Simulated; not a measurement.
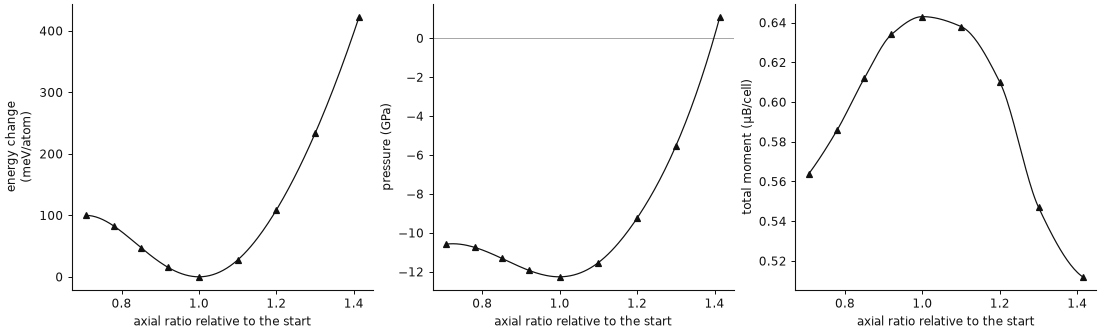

The picture above shows the energy change, pressure and total moment against relative axial ratio for Ni, space group Fm-3m (No. 225).

The given structure:
```xyz
1
Lattice="0.0000 1.7679 1.7679 1.7679 0.0000 1.7679 1.7679 1.7679 0.0000" Properties=species:S:1:pos:R:3 pbc="T T T"
Ni    0.0000    0.0000    0.0000
```

Computed with an electronic-structure code: deformation of a crystal at fixed volume, lengths along the axis scaled against those across it, fractional coordinates fixed, by plane-wave density functional theory with PAW datasets, free energies less that of the undisturbed cell, pressure positive in compression; scalar-relativistic. Level: PBEsol, collinear spin.

- wave cutoff: 420 eV
- k mesh: 26×26×26
- occupations: Gaussian
- smearing width: 0.15 eV
- k shift: (0, 0, 0) (mesh steps)
- start: as given
- path: tetragonal
- axis direction: (0, 0, 1) (Cartesian unit vector)

**Where is the energy change lowest, and are there other minima?**

The lowest computed point is at relative axial ratio 1.000 (0 meV/atom), and no other minimum shows.

**Read off the course of the pressure.**

It goes from −10.6 GPa at relative axial ratio 0.707 to 1.1 GPa at 1.414, not monotonically, with a low of −12.3 GPa at 1.000, and changes sign near 1.39.

**What does the total moment do across the range?**

It goes from 0.564 μB/cell at relative axial ratio 0.707 to 0.512 μB/cell at 1.414, not monotonically, with a high of 0.643 μB/cell at 1.000.

Caveats: reference crystal is not relaxed; state may not be the lowest.

Time and hardware: 9 of the runs behind this (PBEsol single point) took 16 to 46 s of wall time each (median 43 s), on one thread of Arm Neoverse V2. Launch command: `dft run input.yaml --threads 1 --pin off --max-ram 2560MiB --backend cpu --events-out ev --progress --plain --runs-dir out`. The hosts were shared, and the program was a development build.
